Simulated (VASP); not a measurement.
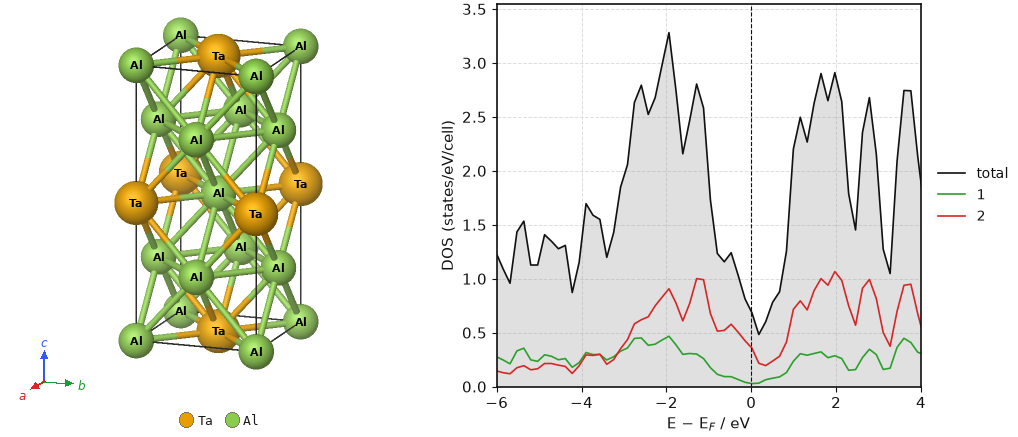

Density of states, beside the structure. Energies are counted from the Fermi level. The partial curves are projected inside the PAW spheres; the rest of the total lies in parts that aren't drawn and between the spheres.

System: TaAl3, space group I4/mmm (No. 139), 4 atoms in the primitive cell; a = 3.841 Å, c = 8.540 Å (tetragonal axes).

Computed with VASP: SCAN, Ta d U = 5.3 eV, J = 1.0 eV, VASP PAW PBE potentials, release 64 (Ta_pv, Al), no spin polarisation, no spin-orbit coupling, 10×10×10 k mesh in the self-consistent step, 520 eV cutoff, Methfessel-Paxton smearing of 0.2 eV.

**The numbered curves are projections. Which is which? The candidates: Al, Ta.**

1 is Al; 2 is Ta.

**Metal or insulator, and how many states lie at the Fermi level?**

It is a metal. The density of states at the Fermi level is about 0.66 per eV and cell (mean within 0.25 eV), or 0.17 per atom.

The density of states comes from the program's own step for it, whose mesh and broadening can differ from those of the self-consistent step. The PAW data sets were made with another functional. Spin-orbit coupling is left out, which matters for Ta.

Run time: the VASP run behind this (4 atoms in its input) took 15 min on one MPI rank of Intel Xeon Platinum 8375C (Ice Lake). The host was shared with other jobs, which can slow a run.
